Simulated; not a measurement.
**TaS2: single-point calculation (part 3 of 3)**

TaS2 (P-3m1, 3 atoms in the cell); DFT PBE+U, spin-orbit coupling, plane waves, PAW, Ueff = 4 eV on Ta atom 1 d; cutoff 420 eV, 7×7×3 k-mesh, Gaussian smearing of 0.05 eV. The structure derives from an entry of the Crystallography Open Database. It belongs to a series of runs on one base structure; here: natural orbitals of the symmetric run, filled by rank.

Geometry of the input (Å; fractional positions):
```
3.3500  0.0000  0.0000
-1.6750  2.9012  0.0000
0.0000  0.0000  5.8600
Ta 0.0000  0.0000  0.0000
S  0.3333  0.6667  0.2500
S  0.6667  0.3333  0.7500
```

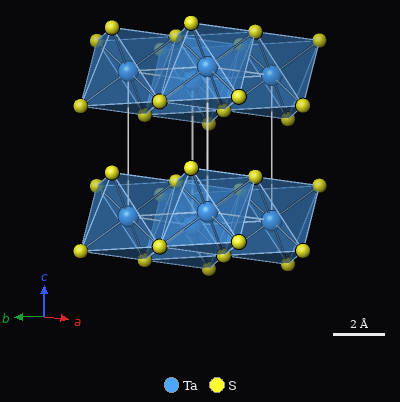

Fig. 1: The structure as given in the input (polyhedral view of the cell of the calculation, seen at an oblique angle; polyhedra are completed across the faces of the cell).

**Log, continued**
```
--- Hubbard shell moments (per corrected site; Tr N, ν in electrons; μ in μ_B) ---
  shell 0: Tr N=3.7525  μ_S=(+0.6171, +0.5748, +0.0691)  μ_L=(-0.1193, -0.1110, -0.0145)  μ=(+0.4978, +0.4638, +0.0546)  ν=0.0652 along (+0.729, +0.679, +0.083)
--- Specified on-site occupations, and those of the state reported ---
  electrons in the specified blocks: 1.1500 specified, 3.7525 found
  site 0 (l=d): largest change of an orbital's occupation 0.4901; electrons 1.1500 specified, 3.7525 found; spectral distance 1.1209
--- Forces (eV/Å), atoms counted from 1 ---
  atom   1  Ta     0.00000000     0.00000000     0.00000000
  atom   2  S      0.00454368     0.00061600     1.28714680
  atom   3  S     -0.00454368    -0.00061600    -1.28714680
  max |Σ_I F_I| component: 0.00e0 eV/Å
--- Stress (GPa, compression-positive) ---
       12.991891       0.104386       0.042534
        0.104417      12.982504       0.006047
        0.042556       0.006124      13.249438
  P = ⅓ Tr σ = 13.0746 GPa (130.746 kbar)
--- Band table (eV; the first three rows and the last of 74) ---
  k-point 0: bands = ["-58.2508", "-57.9653", "-31.0719", "-30.9301", "-22.5177", "-22.3344", "-22.2205", "-22.0785", "-4.4472", "-4.3885", "-2.3135", "-2.2947", "3.6491", "4.1251", "6.4898", "6.5079", "6.7359", "6.7424", "9.4001", "9.4073", "9.9017", "9.9057", "10.0389", "10.0437", "10.0467", "10.2627", "10.8658", "11.8075", "11.9365", "12.1493", "14.8978", "14.9037", "15.0573", "15.0633"]
  k-point 1: bands = ["-58.2506", "-57.9643", "-31.0719", "-30.9301", "-22.5178", "-22.3344", "-22.2205", "-22.0786", "-4.2674", "-4.2040", "-2.6637", "-2.6539", "4.4595", "4.9938", "6.5107", "6.5288", "6.7587", "6.7654", "7.7322", "7.8370", "9.7876", "9.7913", "9.9387", "9.9418", "10.1426", "10.2579", "11.5357", "11.8806", "11.9766", "12.8321", "15.2027", "15.2084", "15.3592", "15.3648"]
  k-point 2: bands = ["-58.2483", "-57.9639", "-31.0821", "-30.9409", "-22.5335", "-22.3677", "-22.2589", "-22.0922", "-4.1279", "-4.0768", "-2.3063", "-2.2998", "4.0229", "4.4701", "6.0511", "6.2689", "6.6774", "6.8356", "8.0255", "8.3691", "8.9086", "9.2918", "9.5285", "9.5520", "10.2521", "11.2468", "11.4931", "11.7789", "12.5108", "12.7059", "14.4907", "14.6754", "14.8937", "15.0465"]
  k-point 73: bands = ["-58.2384", "-57.9546", "-31.1188", "-30.9824", "-22.5932", "-22.5056", "-22.4127", "-22.0999", "-2.7441", "-2.7246", "-2.2506", "-2.2460", "4.4636", "4.8761", "5.0587", "5.2697", "6.4320", "6.6567", "6.7417", "6.9683", "7.3763", "7.7227", "8.4250", "8.5103", "10.3261", "11.4737", "12.1258", "13.0900", "13.4455", "14.1546", "14.3708", "15.0461", "15.7126", "16.0280"]
Occupation matrices written to [file]
--- Löwdin populations: 3 sites ---
  site symbol       q [e]
     0     Ta     12.3186
     1      S      6.2384
     2      S      6.2384
  spilling = 0.008184 (of n_electrons = 25.000000)
--- Occupation matrices: 1 shell (run DFT+U table (all-electron-ortho-atomic); ε = 2.00e-2, under-converged) ---
  Ta0 d_5D: site group D3d (-3m)
  Ta0 d_5D spinor Tr n = 3.7525  λ = 0.206 0.221 0.222 0.389 0.391 0.401 0.406 0.436 0.510 0.571  [3× z2 0.33 (T2g 1.00) E1/2g(0.71) | 4× x2-y2 0.28 (Eg 0.83) E3/2g(0.50) | z2 0.53 (T2g 0.68) E1/2g(0.66) | xz 0.43 (T2g 0.75) E1/2g(0.52) | z2 0.35 (T2g 0.89) E1/2g(0.70)]
  specified occupation → Ta0 d_5D spinor: matrix, ‖Δ‖_F = 1.1242, Tr Δ = -2.6025, displaced = 1.7057, d_λ = 1.1209; orbital distance = 0.2080
  Tr n, λ and their labels are of the run-group-symmetrised matrices; stabiliser: 2 of 24 elements of G0×{1,Θ} (closed), max defect 5.4e-16 at τ = 2.3e-2
```

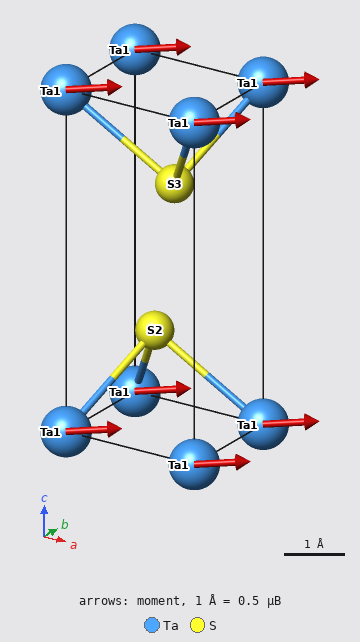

Fig. 2: Magnetic moments of the sites as red arrows (ball-and-stick view of the cell of the calculation, seen slightly off an axis; atoms are numbered from 1 in the order of the input); small moments hardly show. Site moments: Ta1 (0.48 μB). They are counted near the atoms and needn't add up to the moment of the cell.

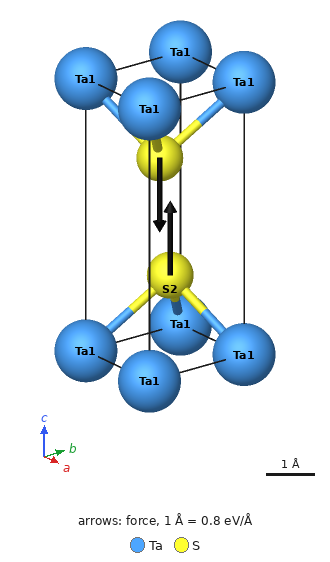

Fig. 3: Forces on the atoms as black arrows (ball-and-stick view of the cell of the calculation, seen slightly off an axis; atoms are numbered from 1 in the order of the input). The largest act on S2, S3 (1.29 eV/Å). The geometry is not a stationary point of this energy.

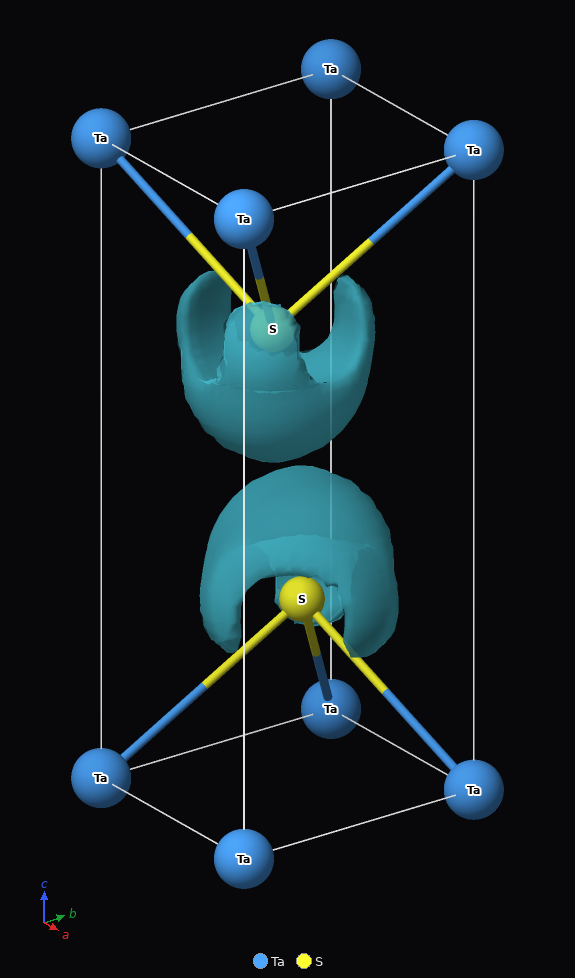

Fig. 4: Isosurface of the electron localisation function at 0.85 (cyan), seen slightly off an axis. Core shells and regions of very low density are left out. Sticks mark near contacts. The outline is the calculation cell. Profiles from the grid: Ta–S (2.43 Å): the ELF is about 0.40 at the midpoint (no shared pair; the contact is polar). In a PAW calculation such maps are meaningful between the atoms, not at the nuclei.

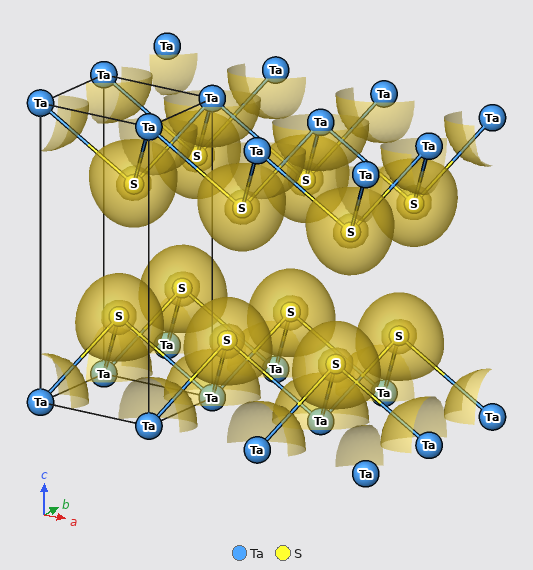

Fig. 5: Isosurface of the valence charge density (pseudo) at 0.8 e/Å³ (yellow), seen slightly off an axis. Sticks mark near contacts. The outline is the calculation cell. At this value the density breaks into separate islands; it holds about 55 % of the electrons treated as valence (semicore included). It is pinched off along the Ta–S (2.43 Å) contacts. On the grid the lowest density along these lines, outside the cores, is 0.56 e/Å³ (Ta–S, 2.43 Å).

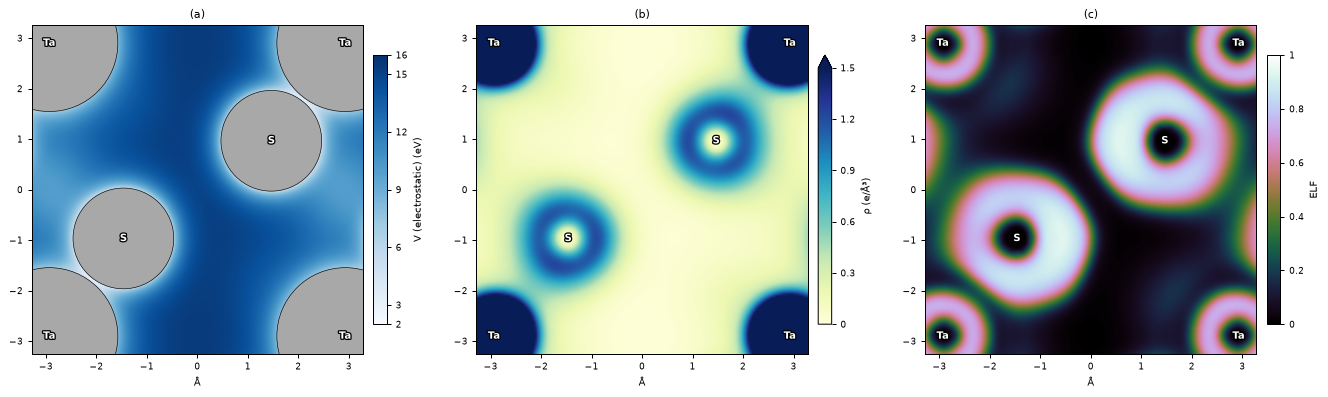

Fig. 6: (a) electrostatic potential (local pseudopotential plus Hartree) felt by an electron; (b) valence charge density (pseudo); (c) electron localisation function on the (110) plane of the calculation cell. Grey discs, where drawn, cover atomic cores. The section cuts through Ta and S sites. Ta–S (2.43 Å): ρ is about 0.57 e/Å³ halfway; the ELF is about 0.40 at the midpoint (a polar contact without a shared pair, in a metal). Away from the nuclei the density in this plane falls to 0.01 e/Å³ at its lowest. The strong features right at Ta lie inside the PAW spheres (semicore, d or f shells) and say nothing about bonding. Outside the cores the potential energy rises away from the atoms and is highest about 2.4 Å from the nearest atoms; outside the discs it spans about 13 eV, and its zero is arbitrary.

**Summary**

| quantity | value |
| --- | --- |
| outcome | converged |
| space group (tolerance 0.01 Å) | P-3m1 (164) |
| electrons treated | 25 |
| free energy | −11757.2657 eV |
| Fermi energy | 10.876 eV |
| gap on the k-point mesh | none (metallic) |
| net moment of the cell | 0.80 μB |
| integrated absolute moment | 0.98 μB |
| pressure | 13.07 GPa |
| largest force (length of the vector) | 1.287 eV/Å |
| wall time | 81 s (CPU time 5.4 min) |
| peak memory | 0.79 GiB |

**Remarks**

Warnings of the run: the typed occupations were not kept; the SCF threshold is looser than advised for the printed stress. The cell is under a pressure of 13.1 GPa at this level, so it is not at its volume of zero pressure.

Hardware used: 4 threads of Arm Neoverse V1. The host was shared with other jobs. The program was a development build.
